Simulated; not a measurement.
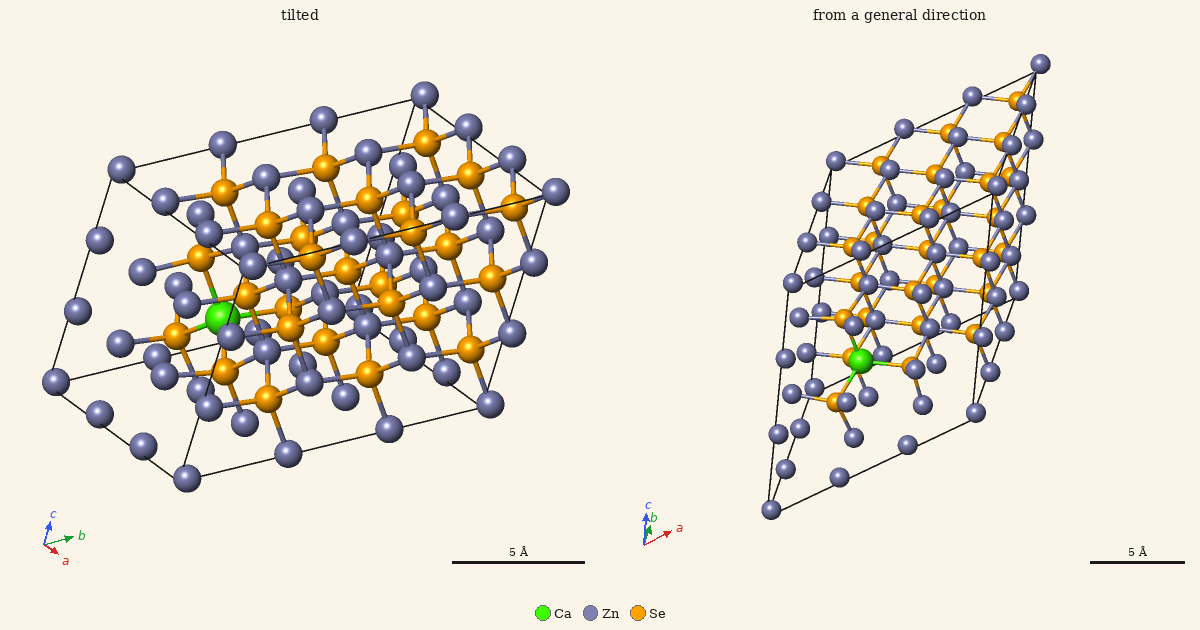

View slightly off an axis and from a general direction, drawn as a ball-and-stick model. Atoms at the boundary of the supercell (the box) are drawn once for each face, edge or corner they touch. The host is ZnSe, in a cell of 54 sites, and the cell is neutral.

### How does this supercell depart from the perfect host?

Calcium on a zinc site (a substitutional impurity). It is bonded to four Se in a tetrahedral arrangement at about 2.7 Å.

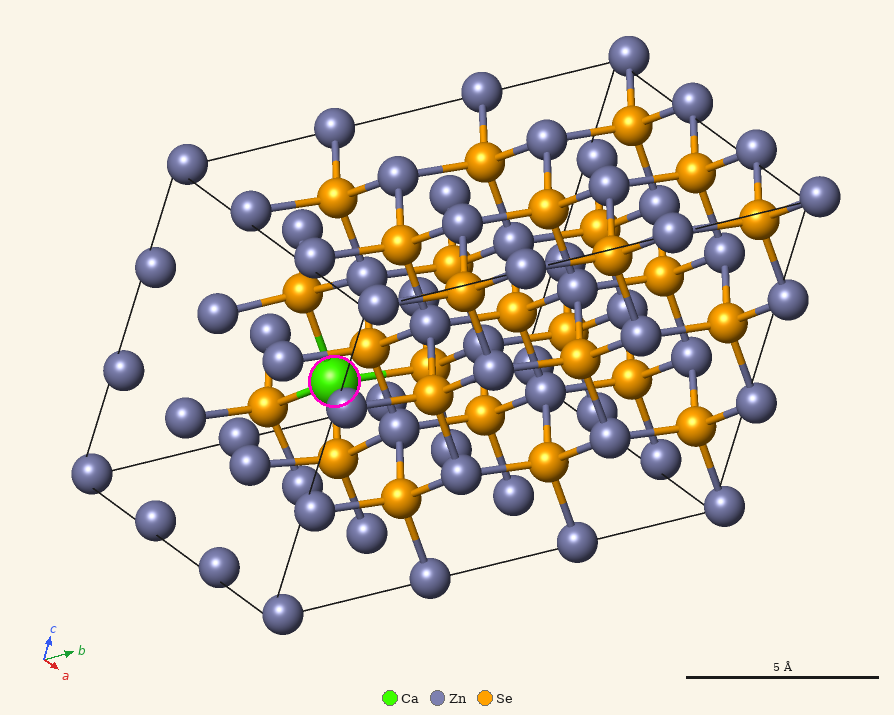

The same cell with a ring at the defect's site.

The atoms were relaxed in the host's cell with DFT PBE, scalar-relativistic, plane waves, PAW.

The PBE relaxation behind this (54 atoms in its input) took 2.8 min of wall time on 8 threads of Arm Neoverse V1, with a peak memory of 7.5 GiB. The machine was shared, and the program was a development build.
